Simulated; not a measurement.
# GaCo (Pm-3m): further runs, part 3 of 3

Earlier steps stand in the parts before.

## (5) Single point, r2SCAN+U, collinear spin, ferromagnetic start, 11.20 Å³/atom (volume scaled by 0.94)

input.yaml reads:

```yaml
crystal:
  lattice:
    - [2.8192488209, 0.0, 0.0]
    - [0.0, 2.8192488209, 0.0]
    - [0.0, 0.0, 2.8192488209]
  atoms:
    - { symbol: Ga, position: [0.5, 0.5, 0.5] }
    - { symbol: Co, position: [0.0, 0.0, 0.0], spin: 2.0 }
hamiltonian:
  xc: r2scan
  pseudopotentials: { kind: paw }
  hubbard:
    sites: [{ species: Co, l: d, u_eff: 6.2 }]
    projectors: all-electron-atomic
magnetization:
  spin_polarized: true
kpoints:
  mp_grid: { grid: [9, 9, 9] }
scf:
  occupations: { method: tetrahedron }
output:
  forces: true
  stress: true
```

Potentials or basis: built-in PAW.

The run is started by

```
$ dft run input.yaml --threads 1 --pin off --max-ram 2560MiB --backend cpu --events-out ev --progress --plain --runs-dir out
```

The log of the run:

```text
Warning: output.forces, output.stress, relax.cell or npt_langevin: where a Kohn–Sham band that disperses or a degenerate level is filled in part under the method tetrahedron, the forces or the stress that this run publishes need not agree with its energy (scf.occupations.method in the input reference, under Limitations); prefer a smearing scheme for the forces or the stress
Warning: RAYON_NUM_THREADS=1 ignored (pool sized by the plan → 1); use --threads N
Ga: projections on atomic orbitals take those of the free atom [Ar] 3d10 4s2 4p1, of charge +0.00 (hamiltonian.pseudopotentials.projection_atoms); the dataset's partial waves leave at most 1.1e-6 of an orbital's norm unspanned inside its sphere
Co: projections on atomic orbitals take those of the free atom [Ne] 3s2 3p6 3d7 4s2, of charge +0.00 (hamiltonian.pseudopotentials.projection_atoms); the dataset's partial waves leave at most 1.4e-6 of an orbital's norm unspanned inside its sphere
Engine: dft, x86_64-unknown-linux-gnu
Pseudopotentials: kind: paw
Pseudopotential: Ga, paw, valence charge 13, recommended cutoff 500 eV (meta_gga), Ga.paw
Pseudopotential: Co, paw, valence charge 17, recommended cutoff 500 eV (meta_gga), Co.paw
Functional definition: r2SCAN
  parameter k0 = 0.174
  parameter k1 = 0.065
  parameter a1 = 4.9479
  exchange = r2scan_x(k0 = k0, k1 = k1, a1 = a1)
  correlation = r2scan_c
Crystal: 2 atoms, lattice volume = 22.408 Å³
Basis set: ecut = 500 eV, 587 PW (Γ), exchange–correlation on 96×96×96 points (64 copies of the dense FFT grid, shifted against one another)
Bands: 20, of which v1, the nominal top of the filled ones, is band 15 counted from 1 (14 counted from 0)
Symmetry: 48 space group operations
[... 94 lines left out ...]
  E_band       = -227.842206
  E_kinetic    = 575.066738
  E_local      = -4362.506220  (includes V_loc(G=0)·N_el)
  E_nonlocal   = 898.016143
  E_hartree    = 1952.278027
  E_xc         = -221.690916
  E_vxc        = -292.298432  (∫ρ·V_xc dr)
  E_hubbard    = 1.451933  (on-site DFT+U / exact-exchange correction)
  E_vhub       = -21.804543  (the Hubbard potential's part of the band-sum identity)
  E_paw        = -3536.969682  (= ΣΔE_a)
  E_vpaw       = -947.046475  (= ΣTr[D̂ρ^β])
  E_aug_tail   = -0.000010  (compensation charges beyond the density's cutoff)
  E_vtau       = 18.177343  (kinetic-family band-sum trace: ∫τ·v_τ [+ j·A + Jᵃ·Aᵃ] dr)
  E_ewald      = -4223.841448
  E_core_change = -0.948276  (= ΣΔE_core)
  E_smearing   = -0.000525  (= −TS)
  E_closure    = 0.000000  (closes the sum)
  Σ components = -8919.144236   (vs F -8919.144236, Δ=0.00e0)
--- Forces (eV/Å), atoms counted from 1 ---
  atom   1  Ga     0.00000000     0.00000000     0.00000000
  atom   2  Co    -0.00000000     0.00000000     0.00000000
  max |Σ_I F_I| component: 1.71e-30 eV/Å
--- Stress (GPa, compression-positive) ---
       43.292855       0.000000       0.000000
       -0.000000      43.292855       0.000000
        0.000000       0.000000      43.292855
  P = ⅓ Tr σ = 43.2929 GPa (432.929 kbar)
--- Band table (eV; the first three rows and the last of 70) ---
  k-point 0 ↑: bands = ["-81.2815", "-43.1549", "-43.1549", "-43.1549", "2.4259", "2.4259", "2.9246", "2.9246", "2.9246", "4.8819", "10.5655", "10.5655", "13.9622", "13.9622", "13.9622", "23.7817", "23.7817", "23.7817", "29.3022", "29.3022"]
  k-point 1 ↑: bands = ["-81.2812", "-43.1615", "-43.1545", "-43.1545", "2.4447", "2.4717", "2.9129", "2.9129", "2.9305", "5.1355", "10.5798", "10.6217", "13.8061", "13.8061", "13.9608", "21.8828", "24.2056", "24.2056", "29.3731", "30.4852"]
  k-point 2 ↑: bands = ["-81.2817", "-43.1773", "-43.1533", "-43.1533", "2.4921", "2.5860", "2.8831", "2.8831", "2.9455", "5.8673", "10.6164", "10.7241", "13.4408", "13.4408", "13.9571", "18.8991", "25.3815", "25.3815", "29.5848", "31.2861"]
  k-point 34 ↓: bands = ["-78.2612", "-40.3054", "-40.3049", "-40.3049", "2.6038", "2.6168", "2.6168", "3.1150", "3.1150", "10.8700", "11.1894", "11.1894", "19.5109", "20.6189", "21.4053", "21.4053", "23.1290", "23.1290", "24.2402", "24.2402"]
Occupation matrices written to <dir>
```

It took 44 s on 1 thread of Intel Xeon Platinum 8375C at 2.90GHz (Ice Lake), shared host; peak memory 0.82 GiB.

What came out:

- Free energy: -8919.1442 eV
- Pressure: 43.3 GPa
- Band gap on the k mesh: none (metal or under the smearing width)
- Net moment: 1.78 μB per cell
- Absolute moment: 1.90 μB per cell
- Site moments: Ga -0.03; Co +1.77 μB

Caveat: the magnetic or orbital state may not be the lowest; with tetrahedron occupations forces and stress needn't match the slope of the energy.

## (6) Single point, r2SCAN+U, collinear spin, ferromagnetic start, 11.44 Å³/atom (volume scaled by 0.96)

Edit input.yaml of step 5 so:

```diff
@@ -2,5 +2,5 @@
   lattice:
-    - [2.8192488209, 0.0, 0.0]
-    - [0.0, 2.8192488209, 0.0]
-    - [0.0, 0.0, 2.8192488209]
+    - [2.83910334, 0.0, 0.0]
+    - [0.0, 2.83910334, 0.0]
+    - [0.0, 0.0, 2.83910334]
   atoms:
@@ -23 +23,5 @@
   stress: true
+  write_density: true
+  write_potential: true
+  elf: true
+  volumetric_format: npy
```

Potentials or basis: built-in PAW.

The run is started by

```
$ dft run input.yaml --threads 1 --pin off --max-ram 2560MiB --backend cpu --events-out ev --progress --plain --runs-dir out
```

It took 38 s on 1 thread of Intel Xeon Platinum 8375C at 2.90GHz (Ice Lake), shared host; peak memory 0.8 GiB.

It converged, with:

* Free energy: -8919.2592 eV
* Pressure: 38.2 GPa
* Band gap on the k mesh: none (metal or under the smearing width)
* Net moment: 1.80 μB per cell
* Absolute moment: 1.93 μB per cell
* Site moments: Ga -0.03; Co +1.79 μB

Caveat: the magnetic or orbital state may not be the lowest; with tetrahedron occupations forces and stress needn't match the slope of the energy.

## (7) Single point, r2SCAN+U, collinear spin, ferromagnetic start, 11.68 Å³/atom (volume scaled by 0.98)

Edit input.yaml of step 6 so:

```diff
@@ -2,5 +2,5 @@
   lattice:
-    - [2.83910334, 0.0, 0.0]
-    - [0.0, 2.83910334, 0.0]
-    - [0.0, 0.0, 2.83910334]
+    - [2.8586839818, 0.0, 0.0]
+    - [0.0, 2.8586839818, 0.0]
+    - [0.0, 0.0, 2.8586839818]
   atoms:
@@ -23,5 +23 @@
   stress: true
-  write_density: true
-  write_potential: true
-  elf: true
-  volumetric_format: npy
```

The run is started by

```
$ dft run input.yaml --threads 1 --pin off --max-ram 2560MiB --backend cpu --events-out ev --progress --plain --runs-dir out
```

Wall time 34 s (1 thread of Intel Xeon Platinum 8375C at 2.90GHz (Ice Lake), shared host); peak memory 0.81 GiB.

Results (log left out):

- Free energy: -8919.3615 eV
- Pressure: 33.3 GPa
- Band gap on the k mesh: none (metal or under the smearing width)
- Net moment: 1.82 μB per cell
- Absolute moment: 1.94 μB per cell
- Site moments: Ga -0.03; Co +1.81 μB

Caveat: the magnetic or orbital state may not be the lowest; with tetrahedron occupations forces and stress needn't match the slope of the energy.

## (8) Single point, r2SCAN+U, collinear spin, ferromagnetic start, 11.92 Å³/atom

Edit input.yaml of step 7 so:

```diff
@@ -2,5 +2,5 @@
   lattice:
-    - [2.8586839818, 0.0, 0.0]
-    - [0.0, 2.8586839818, 0.0]
-    - [0.0, 0.0, 2.8586839818]
+    - [2.878, 0.0, 0.0]
+    - [0.0, 2.878, 0.0]
+    - [0.0, 0.0, 2.878]
   atoms:
@@ -23 +23,5 @@
   stress: true
+  write_density: true
+  write_potential: true
+  elf: true
+  volumetric_format: npy
```

The run is started by

```
$ dft run input.yaml --threads 1 --pin off --max-ram 2560MiB --backend cpu --events-out ev --progress --plain --runs-dir out
```

It took 30 s on 1 thread of Intel Xeon Platinum 8375C at 2.90GHz (Ice Lake), shared host; peak memory 0.75 GiB.

Results (log left out):

```yaml
Free_energy: -8919.4519 eV
Pressure: 29.0 GPa
Band_gap_on_the_k_mesh: none (metal or under the smearing width)
Net_moment: 1.85 μB per cell
Absolute_moment: 1.96 μB per cell
Site_moments: Ga -0.03; Co +1.83 μB
```

Caveat: the magnetic or orbital state may not be the lowest; with tetrahedron occupations forces and stress needn't match the slope of the energy.

## (9) Single point, r2SCAN+U, collinear spin, ferromagnetic start, 12.16 Å³/atom (volume scaled by 1.02)

Edit input.yaml of step 8 so:

```diff
@@ -2,5 +2,5 @@
   lattice:
-    - [2.878, 0.0, 0.0]
-    - [0.0, 2.878, 0.0]
-    - [0.0, 0.0, 2.878]
+    - [2.8970601581, 0.0, 0.0]
+    - [0.0, 2.8970601581, 0.0]
+    - [0.0, 0.0, 2.8970601581]
   atoms:
@@ -23,5 +23 @@
   stress: true
-  write_density: true
-  write_potential: true
-  elf: true
-  volumetric_format: npy
```

Potentials or basis: built-in PAW.

The run is started by

```
$ dft run input.yaml --threads 1 --pin off --max-ram 2560MiB --backend cpu --events-out ev --progress --plain --runs-dir out
```

Wall time 34 s (1 thread of Intel Xeon Platinum 8375C at 2.90GHz (Ice Lake), shared host); peak memory 0.81 GiB.

The run converged. Its results:

- Free energy: -8919.5356 eV
- Pressure: 25.5 GPa
- Band gap on the k mesh: none (metal or under the smearing width)
- Net moment: 1.89 μB per cell
- Absolute moment: 1.98 μB per cell
- Site moments: Ga -0.02; Co +1.86 μB

Caveat: the magnetic or orbital state may not be the lowest; with tetrahedron occupations forces and stress needn't match the slope of the energy.

## (10) Single point, r2SCAN+U, collinear spin, ferromagnetic start, 12.40 Å³/atom (volume scaled by 1.04)

Edit input.yaml of step 9 so:

```diff
@@ -2,5 +2,5 @@
   lattice:
-    - [2.8970601581, 0.0, 0.0]
-    - [0.0, 2.8970601581, 0.0]
-    - [0.0, 0.0, 2.8970601581]
+    - [2.9158727642, 0.0, 0.0]
+    - [0.0, 2.9158727642, 0.0]
+    - [0.0, 0.0, 2.9158727642]
   atoms:
@@ -23 +23,5 @@
   stress: true
+  write_density: true
+  write_potential: true
+  elf: true
+  volumetric_format: npy
```

The run is started by

```
$ dft run input.yaml --threads 1 --pin off --max-ram 2560MiB --backend cpu --events-out ev --progress --plain --runs-dir out
```

Wall time 38 s (1 thread of Intel Xeon Platinum 8375C at 2.90GHz (Ice Lake), shared host); peak memory 0.85 GiB.

The run converged. Its results:

- Free energy: -8919.6099 eV
- Pressure: 22.1 GPa
- Band gap on the k mesh: none (metal or under the smearing width)
- Net moment: 1.93 μB per cell
- Absolute moment: 2.00 μB per cell
- Site moments: Ga -0.02; Co +1.88 μB

Caveat: the magnetic or orbital state may not be the lowest; with tetrahedron occupations forces and stress needn't match the slope of the energy.

## (11) Single point, r2SCAN+U, collinear spin, ferromagnetic start, 12.63 Å³/atom (volume scaled by 1.06)

Edit input.yaml of step 10 so:

```diff
@@ -2,5 +2,5 @@
   lattice:
-    - [2.9158727642, 0.0, 0.0]
-    - [0.0, 2.9158727642, 0.0]
-    - [0.0, 0.0, 2.9158727642]
+    - [2.9344457029, 0.0, 0.0]
+    - [0.0, 2.9344457029, 0.0]
+    - [0.0, 0.0, 2.9344457029]
   atoms:
@@ -23,5 +23 @@
   stress: true
-  write_density: true
-  write_potential: true
-  elf: true
-  volumetric_format: npy
```

The run is started by

```
$ dft run input.yaml --threads 1 --pin off --max-ram 2560MiB --backend cpu --events-out ev --progress --plain --runs-dir out
```

Wall time 41 s (1 thread of Intel Xeon Platinum 8375C at 2.90GHz (Ice Lake), shared host); peak memory 0.85 GiB.

The run converged. Its results:

* Free energy: -8919.6758 eV
* Pressure: 18.9 GPa
* Band gap on the k mesh: none (metal or under the smearing width)
* Net moment: 1.95 μB per cell
* Absolute moment: 2.01 μB per cell
* Site moments: Ga -0.01; Co +1.90 μB

Caveat: the magnetic or orbital state may not be the lowest; with tetrahedron occupations forces and stress needn't match the slope of the energy.

## (12) Equation of state, r2SCAN+U, collinear spin, ferromagnetic start

Potentials or basis: built-in PAW.

This step only gathers the single runs of the series.

What came out:

```yaml
Equilibrium_volume: outside the volumes run
```

Energy against volume, from the lowest point:
```tsv
volume (Å³/atom)	energy (meV/atom)
11.204	265.78
11.442	208.29
11.681	157.16
11.919	111.94
12.157	70.09
12.396	32.94
12.634	0.00
```

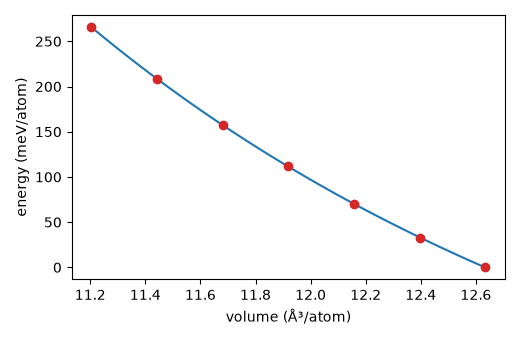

Energy against volume with the fitted curve.

Caveat: the magnetic or orbital state may not be the lowest; the PAW data sets were made with another functional, which shifts forces and pressure a little.

## (13) For comparison

An earlier run on the cell as given: functional PBE; potentials or basis built-in PAW; cutoff 420 eV (not typed: the program's choice for these potentials); k mesh 9 × 9 × 9; occupations fermi-dirac, width 0.05 eV; collinear spin, ferromagnetic start; starting moments [0.0, 2.0] μB.

* Pressure: 0.7 GPa
* Band gap on the k mesh: none (metal or under the smearing width)
* Net moment: 0.00 μB per cell
* Absolute moment: 0.00 μB per cell

## (14) The runs side by side

| task | level | potentials or basis | spin | U | cell | cutoff (eV) | smearing | hubbard projectors | gap on the mesh (eV) | pressure (GPa) | moment (μB) |
| --- | --- | --- | --- | --- | --- | --- | --- | --- | --- | --- | --- |
| relaxation of cell and atoms | PBEsol+U | PseudoDojo standard (PBEsol files) | collinear, ferromagnetic start | Co d U = 5.3 eV | relaxed from: volume scaled by 1.15 | 1306 | fermi-dirac 0.05 eV | all-electron-atomic | none | 0.0 | 1.78 |
| density of states | LDA+U | PseudoDojo standard (LDA files) | collinear, random start | Co d U = 4 eV | as given | 1306 | fermi-dirac 0.15 eV | ortho-atomic | none | -11.9 | 0.65 |
| equation of state | r2SCAN+U | built-in PAW | collinear, ferromagnetic start | Co d U = 6.2 eV | as given | 500 | tetrahedron | all-electron-atomic | - | - | - |

Alike in all rows: k mesh 9 × 9 × 9.

Caveats: the magnetic or orbital state may not be the lowest; the plane-wave basis is chosen anew once the cell has moved, so the energies of steps on either side of that aren't comparable (some runs); the PAW data sets were made with another functional, which shifts forces and pressure a little (some runs).

Total energies depend on the potentials used, so only differences within one code and one set of settings carry meaning.
